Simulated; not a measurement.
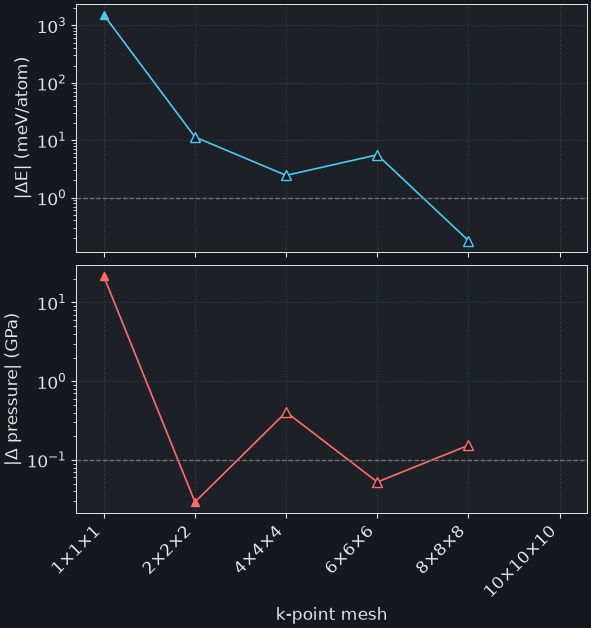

One cell, run at 6 values of the k-point mesh.
The run: Hf₃N₂ (P1, 5 atoms in the cell), by DFT PBEsol, scalar-relativistic, plane waves, PAW; cutoff 420 eV, Gaussian smearing of 0.1 eV.
ΔE is the free energy less its value at the densest setting, 10×10×10.
Dashed lines or grey bands mark the tolerance: 1 meV/atom and 0.1 GPa.
On logarithmic panels, open markers lie below the reference value and filled ones above.
The atoms sit off their equilibrium sites.

> What is enough for the free energy to 1 meV/atom?

The free energy is within 1 meV/atom of the densest setting's value from 8×8×8 on. That rests on a single mesh and may be a chance crossing. It is off by 1500 meV/atom at 1×1×1, 2.4 meV/atom at 4×4×4 and 5.6 meV/atom at 6×6×6. The system is metallic at this level, and the Fermi surface makes the k-point sum converge slowly and unevenly.

> And the pressure, to 0.1 GPa?

The pressure at the last setting but one, 8×8×8, is still more than 0.1 GPa from the densest setting's value, so the scan doesn't show it converged. The closer agreement at 2×2×2 and 6×6×6 is by chance. It is off by 21 GPa at 1×1×1, 0.41 GPa at 4×4×4 and 0.15 GPa at 8×8×8.

Cost: 6 timed runs behind this (PBEsol single point; inputs of 5 atoms) needed 1.9 s to 2.8 min of wall time each (median 32 s), on one thread of Intel Xeon at 2.7 GHz. Launch command: `dft run input.yaml --threads 1 --pin off --max-ram 2560MiB --backend cpu --events-out ev --progress --plain --runs-dir out`. The hosts were shared with other jobs. The program was a development build.
